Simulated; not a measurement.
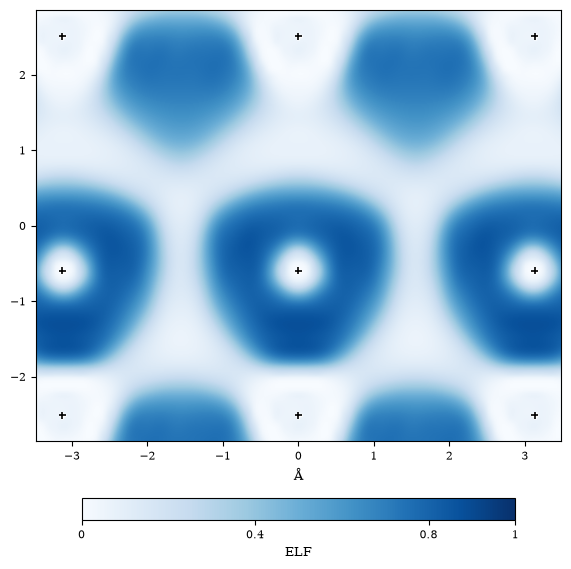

The electron localisation function on a plane through atoms (crosses mark nuclei in the plane).

Level of theory: DFT PBE, scalar-relativistic, plane waves, PAW.

Candidates:
A. W2N, a = 2.83 Å, b = 2.83 Å, c = 17.59 Å, α = 90.00°, β = 90.00°, γ = 120.00°. Space group P-3m1; a cell that goes back to a database of computed crystals (as listed there, or changed since), not necessarily the ambient phase; computed without spin polarisation.
B. AlN, a = 3.13 Å, b = 3.13 Å, c = 5.02 Å, α = 90.00°, β = 90.00°, γ = 120.00°. Space group P6₃mc.

Which candidate gave the map?

Answer. Candidate B: AlN on the (100) plane of the conventional cell, which holds Al and N. Al–N (1.91 Å): the ELF peaks at about 0.90 in the valence shell of N, 0.7 Å from its nucleus, and is about 0.85 at the midpoint.

Of two timed runs behind this (PBE cell relaxation; inputs of 4 to 9 atoms), the shorter needed 22 s of wall time and the longer 47 s, on 1 to 2 threads of Arm Neoverse V2. The hosts were shared, and the program was a development build.
